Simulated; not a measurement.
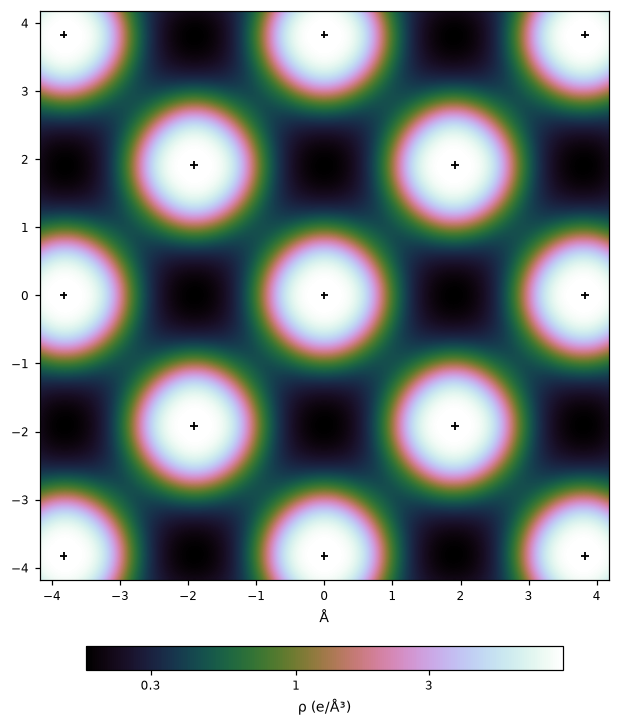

The valence charge density (pseudo) on a plane through atoms (crosses mark nuclei in the plane).

Computed with an electronic-structure code, DFT PBEsol, scalar-relativistic, plane waves, PAW.

Candidates:
A. Ir, a = 3.83 Å, b = 3.83 Å, c = 3.83 Å, α = 90.00°, β = 90.00°, γ = 90.00°. Space group Fm-3m; computed without spin polarisation.
B. Ga₂AsP, a = 3.60 Å, b = 3.60 Å, c = 22.93 Å, α = 90.00°, β = 90.00°, γ = 120.00°. Space group R3m; a cell that goes back to a database of computed crystals (as listed there, or changed since), not necessarily the ambient phase; not relaxed (largest force 1.2 eV/Å); computed pressure about 6 GPa in this cell.

### Which system is this?

Candidate A: Ir on the (010) plane of the conventional cell, which holds Ir. Ir–Ir (2.71 Å): ρ at the midpoint is about 0.45 e/Å³.

Run times: of two timed runs behind this (PBEsol single point), the shorter needed 21 s of wall time and the longer 49 s, on one thread of Intel Xeon at 2.5 GHz (Skylake/Cascade Lake) or Intel Xeon at 2.7 GHz. The hosts were shared, and the program was a development build.
